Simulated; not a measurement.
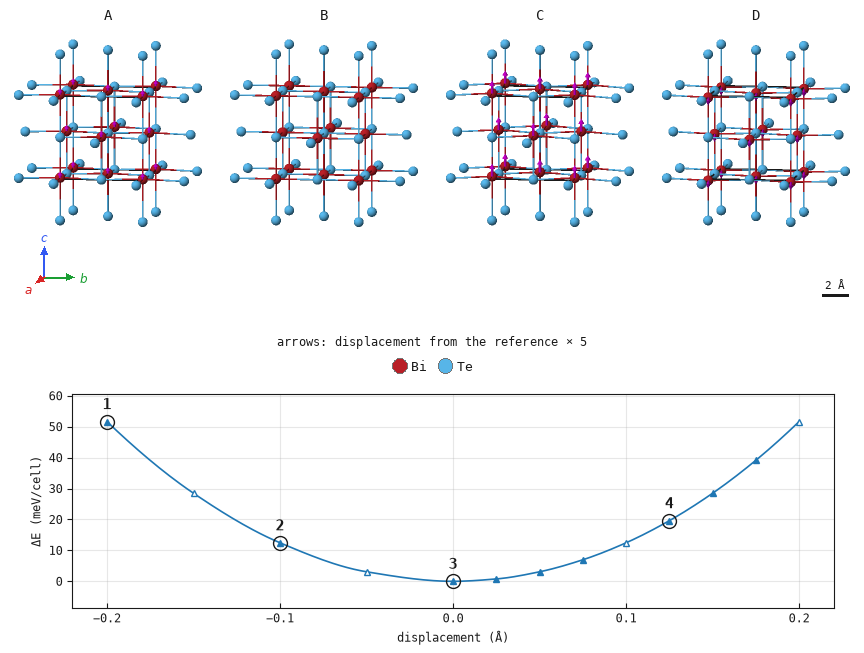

A crystal of BiTe (Fm-3m): the whole Bi sublattice is shifted rigidly, towards the nearest copy of atom 2 (Te) at 3.235 Å, all else fixed. The frames are shuffled; the numbered points of the plot belong to them. Hollow markers are points alike by symmetry, not computed again. Style: ball-and-stick. Shown: the conventional cell (4 times the calculation's cell), along the a axis, with a slight tilt. Purple arrows: displacements from the reference. Lengths and directions refer to the drawn axes.

The calculation used DFT PBE, scalar-relativistic, plane waves, PAW. (plane-wave cutoff 420 eV; k-point mesh 14 × 14 × 14; occupations gaussian; smearing width 0.15 eV; no spin polarisation). Energies (free energies at the smearing named) are counted from the cell as listed in its source, which wasn't relaxed.

**Match the frames to the points.**

Point 1 is frame C (the displacement −0.20 Å, 51.7 meV/cell); 2 is frame A (the displacement −0.10 Å, 12.5 meV/cell); 3 is frame B (the displacement 0.00 Å, 0.0 meV/cell); 4 is frame D (the displacement 0.125 Å, 19.6 meV/cell). Of the computed points the lowest is at the displacement 0.00 Å, 0.0 meV/cell. A fit over the points gives a curvature at zero of about 2.5 eV/Å² per cell. The well is symmetric. At the highest point the shortest interatomic distance is 3.04 Å, against 3.23 Å in the reference. The distortion takes the space group from Fm-3m to I4mm.

Cost: 9 of the runs behind this (PBE single point; inputs of 2 atoms) took 2 to 28 s of wall time each (median 26 s), on one thread of AMD EPYC 9R45 (Zen 5) or Intel Xeon Platinum 8259CL (Skylake/Cascade Lake). Launch command: `dft run input.yaml --threads 1 --pin off --max-ram 2560MiB --backend cpu --events-out ev --progress --plain --runs-dir out`. The hosts were shared, so the times are rough. The program was a development build.
